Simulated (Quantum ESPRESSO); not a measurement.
## Energy of Ac along an even scaling of the cell

System: Ac (Fm-3m, 1 atom in the cell).
Method: Kohn-Sham DFT of a periodic cell, PBE, SSSP 1.3 efficiency PBE, no spin polarisation (Quantum ESPRESSO 7.5).

The 6 runs differ only in the geometry, by an even scaling of the cell at fixed fractional positions. The structure derives from an entry of the Crystallography Open Database.

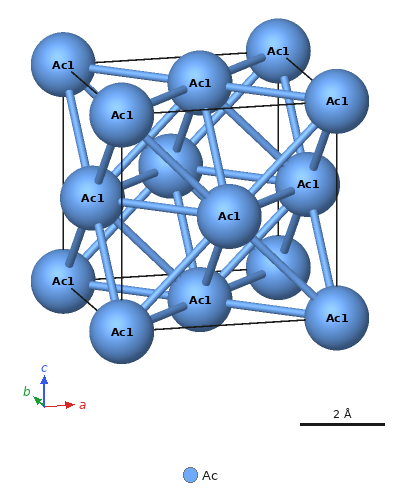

Figure 1. The structure of run 4 (ball-and-stick view of the cell 4 times as large as that of the calculation, set on its symmetry axes, seen slightly off an axis; atoms are numbered from 1 in the order of the input).

### Input of run 4
```
&CONTROL
  calculation = 'scf'
  prefix = 'pwscf'
  outdir = './tmp'
  pseudo_dir = './pseudo'
  tprnfor = .true.
  tstress = .true.
  disk_io = 'nowf'
/
&SYSTEM
  ibrav = 0
  nat = 1
  ntyp = 1
  ecutwfc = 55
  ecutrho = 440
  nbnd = 11
  occupations = 'smearing'
  smearing = 'fd'
  degauss = 0.00367493
/
&ELECTRONS
  conv_thr = 2d-10
  electron_maxstep = 120
  mixing_beta = 0.5
/
ATOMIC_SPECIES
Ac   227.0277 Ac.us.z_11.ld1.psl.v1.0.0-high.upf
CELL_PARAMETERS angstrom
   0.0000000000    2.6730866052    2.6730866052
   2.6730866052    0.0000000000    2.6730866052
   2.6730866052    2.6730866052    0.0000000000
ATOMIC_POSITIONS crystal
Ac     0.0000000000    0.0000000000    0.0000000000
K_POINTS automatic
9 9 9 0 0 0
```

Command:
```bash
OMP_NUM_THREADS=1 pw.x -in pw.in > pw.out
```

Run 3 has the same physical settings and fractional positions; its lattice vectors (Å) are:
```
   0.000000    2.655500    2.655500
   2.655500    0.000000    2.655500
   2.655500    2.655500    0.000000
```

### Results, with one run withheld

| run | volume per atom (Å³) | free energy per atom, from the lowest run given (meV) | pressure (GPa) |
| --- | --- | --- | --- |
| 1 | 35.953 | 139.10 | 8.04 |
| 2 | 36.702 | 103.60 | 7.12 |
| 3 | 37.451 | ? | ? |
| 4 | 38.201 | 44.74 | 5.48 |
| 5 | 38.950 | 20.75 | 4.76 |
| 6 | 39.699 | 0.00 | 4.09 |

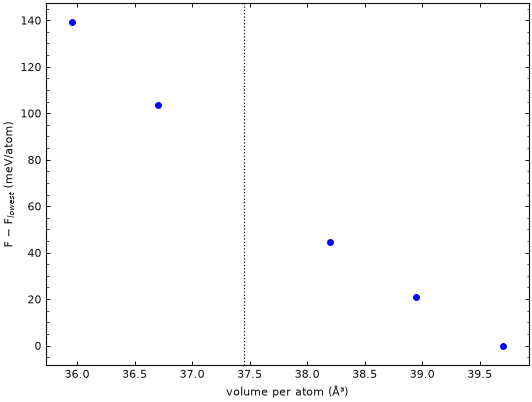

Figure 2. Free energy per atom of the runs given; the dotted line marks run 3.

Fit the runs given and predict run 3.

A cubic polynomial in V^(−2/3) (the Birch–Murnaghan form), fitted to the 5 runs given, misses them by under 0.01 meV per atom. With x = V^(−2/3) − 0.08869 Å⁻², it reads F = 56.778 + 23354 x + 1.0044e+06 x² − 9.3126e+05 x³ (meV per atom). At run 3 it gives 72.27 meV per atom, and the run itself gives 72.25. The slope of the fit gives a pressure −dF/dV of 6.28 GPa there, and the run prints 6.27 GPa. The fit has no minimum inside this range.

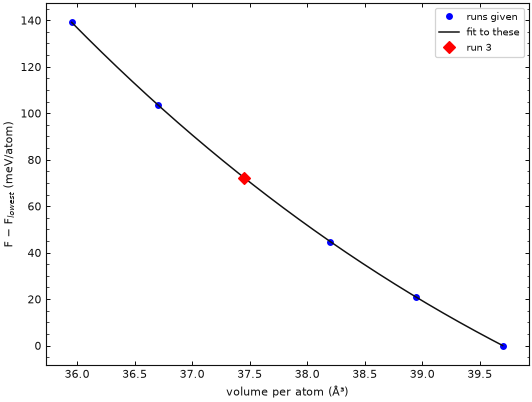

Figure 3. The fit and the withheld run.

### Some lines of the output (run 3)
```
[...]
     unit-cell volume          =     252.7351 (a.u.)^3
     number of k points=    35  Fermi-Dirac smearing, width (Ry)=  0.0037
     total energy              =     -94.00855570 Ry
     total energy              =     -94.00891378 Ry
     total energy              =     -94.00898912 Ry
     total energy              =     -94.00899389 Ry
     total energy              =     -94.00899427 Ry
     total energy              =     -94.00899429 Ry
     the Fermi energy is    13.0929 ev
!    total energy              =     -94.00899429 Ry
     The total energy is F=E-TS. E is the sum of the following terms:
     Computing stress (Cartesian axis) and pressure
          total   stress  (Ry/bohr**3)                   (kbar)     P=       62.66
```

Notes: Spin–orbit coupling is left out, which matters for Ac.

Time and hardware: 6 timed runs behind this (PBE single point) took 20 to 23 s of wall time each (median 22 s), on one thread of Arm Neoverse V2. The hosts were shared, so the times are rough.
